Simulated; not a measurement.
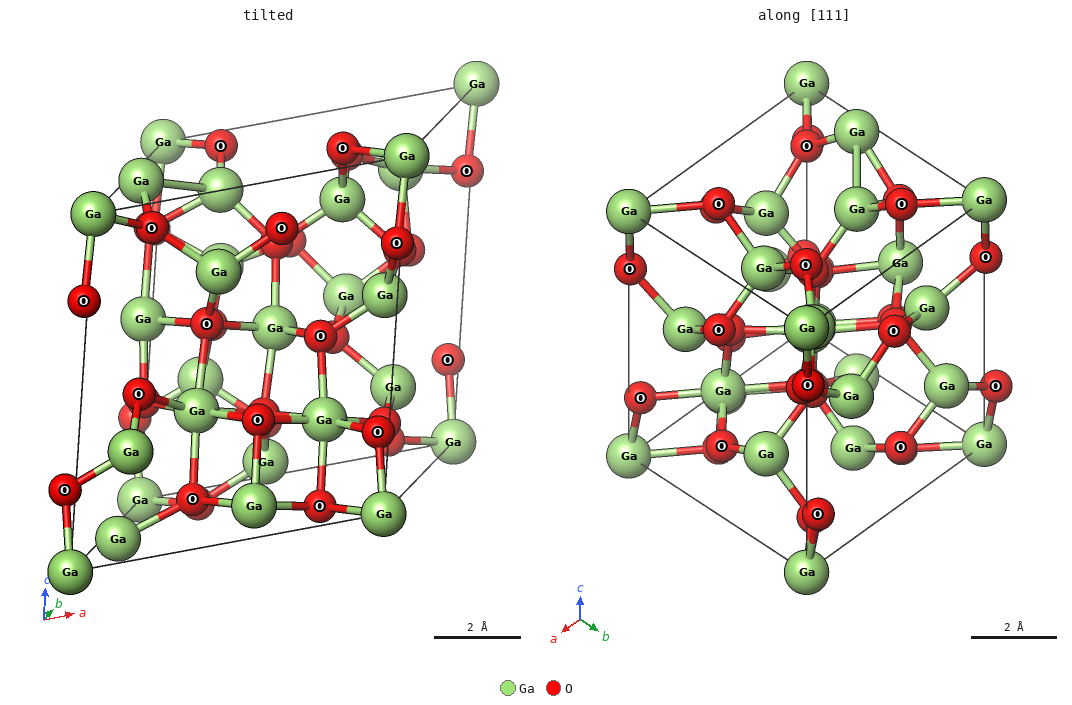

This ball-and-stick model is shown slightly off an axis and along [111]. Lines trace the edges of the simulation cell. Cell: a = 7.541 Å, b = 7.654 Å, c = 8.421 Å, α = 72.48°, β = 75.38°, γ = 67.31°.

What structure is drawn here?

Formula: Ga17O24. Its symmetry is the lowest possible, P1. Cell content 17 Ga, 24 O; Z = 1.

It derives from a structure listed in the Materials Project, repeated into a supercell with a point defect put in. The atoms were relaxed in a fixed cell with DFT PBEsol, scalar-relativistic, plane waves, PAW.

The PBEsol relaxation behind this (41 atoms in its input) took 73 s (wall time) on 4 threads of Arm Neoverse V2, with a peak memory of 2 GiB. The host was shared with other jobs. The program was a development build.
